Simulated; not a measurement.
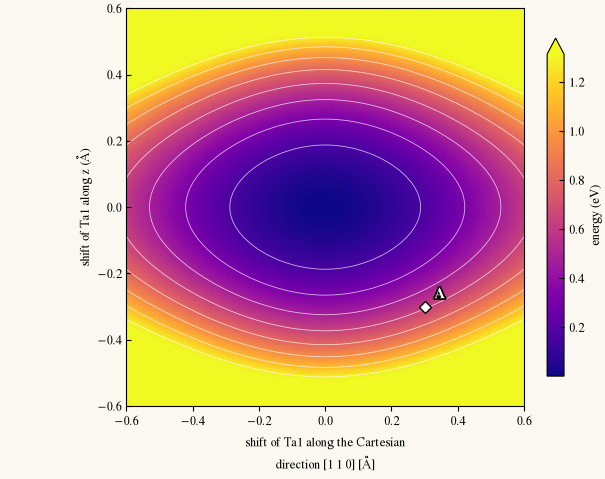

TaRu (Cmmm, No. 65; 2 atoms in the cell). Atom Ta1 is moved over a plane while all other atoms and the cell stay fixed (its periodic images move with it) (x along [1 0 0], y along [0 1 0], z along [0 0 1] of the conventional cell). Coordinates scanned: (1) shift of Ta1 along the Cartesian direction [1 1 0]; (2) shift of Ta1 along z. Grid: 5 × 5 points; 9 points were computed and 16 follow by symmetry. Points are written as (first, second). Energies are in eV per cell, from the lowest grid point. The reference cell is the one listed in the database, not relaxed at this level. Computed with DFT PBEsol, scalar-relativistic, plane waves, PAW. Settings: cutoff 420 eV, k-mesh 18×18×12 in the order of the run's cell vectors, gaussian smearing 0.15 eV, no spin polarisation.

In the figure: a smooth colour map with a few white contour lines, one colour for all values above the top of the scale, the point A. Between grid points the surface is interpolated.

### Which way does the force act at A, and how strong is it?

A, at (0.3 Å, −0.3 Å), is not a stationary point. The computed force is 3.3 eV/Å in the plane, pointing up and left in the picture (components −1.3 and 3.0 eV/Å).
